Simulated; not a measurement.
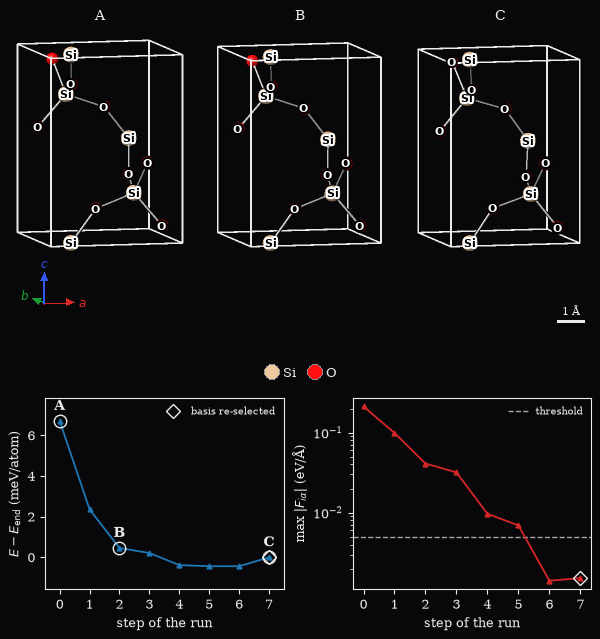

Frames of a relaxation of crystalline SiO2 (built on the measured structure type), marked on the history of the run. Style: ball-and-stick. Shown: the cell of the calculation, slightly off an axis.

The calculation used an electronic-structure code, DFT, r2SCAN, plane waves, PAW. Settings: plane-wave cutoff 500 eV; k-point mesh 4 × 4 × 4; occupations fermi dirac; smearing width 0.02 eV; no spin polarisation; cell and atoms relaxed; force threshold 0.005 eV/Å.

Q: Describe the path.

A: After 6 accepted moves (7 points after the start) the energy has fallen by 6.7 meV per atom. The largest force component goes from 0.21 to 0.0015 eV/Å. Pressure: −4.35 GPa at the start and 0.03 GPa at the end. At 1 point the geometry stayed and the basis and grid were re-selected for the new cell (energy shift of 0.4 meV per atom at most each time). The largest moves relative to the cell, 0.094 Å, are those of O atoms. Largest moves by element: O 0.094 Å, Si 0.060 Å. The volume changes by −6.6 %, with a = b 5.084 → 4.979 Å (−2.1 %), c 7.097 → 6.915 Å (−2.6 %). Among the contacts that change: O–Si 1.625 → 1.612 Å. Among the angles between lasting bonds that change: Si–O–Si 149.0° → 144.9°. The space group stays P4_32_12 (No. 96). Energy changes below include the shifts from bases selected anew. From step 0 to 2: O atoms move most (0.02 Å), volume −3.5 %, energy −6.3 meV per atom. From step 2 to 7: O atoms move most (0.07 Å), volume −3.1 %, energy −0.5 meV per atom.

```json
{"step": "0", "E − E(0), meV/atom": "0.00", "largest force component, eV/Å": "0.2121", "pressure, GPa": "-4.35", "volume, Å³/atom": "15.288", "note": ""}
{"step": "1", "E − E(0), meV/atom": "-4.35", "largest force component, eV/Å": "0.0990", "pressure, GPa": "-2.34", "volume, Å³/atom": "15.051", "note": ""}
{"step": "2", "E − E(0), meV/atom": "-6.25", "largest force component, eV/Å": "0.0411", "pressure, GPa": "0.19", "volume, Å³/atom": "14.750", "note": ""}
{"step": "3", "E − E(0), meV/atom": "-6.50", "largest force component, eV/Å": "0.0318", "pressure, GPa": "0.16", "volume, Å³/atom": "14.674", "note": ""}
{"step": "4", "E − E(0), meV/atom": "-7.09", "largest force component, eV/Å": "0.0097", "pressure, GPa": "-0.02", "volume, Å³/atom": "14.373", "note": ""}
{"step": "5", "E − E(0), meV/atom": "-7.15", "largest force component, eV/Å": "0.0069", "pressure, GPa": "-0.06", "volume, Å³/atom": "14.279", "note": ""}
{"step": "6", "E − E(0), meV/atom": "-7.15", "largest force component, eV/Å": "0.0014", "pressure, GPa": "0.00", "volume, Å³/atom": "14.286", "note": ""}
{"step": "7", "E − E(0), meV/atom": "-6.71", "largest force component, eV/Å": "0.0015", "pressure, GPa": "0.03", "volume, Å³/atom": "14.286", "note": "same geometry, new basis"}
```

The r2SCAN relaxation behind this (12 atoms in its input) took 58 s of wall time on one NVIDIA H100 GPU, with 2 threads of AMD EPYC 7R13 (Zen 3). The host was shared, and the program was a development build.
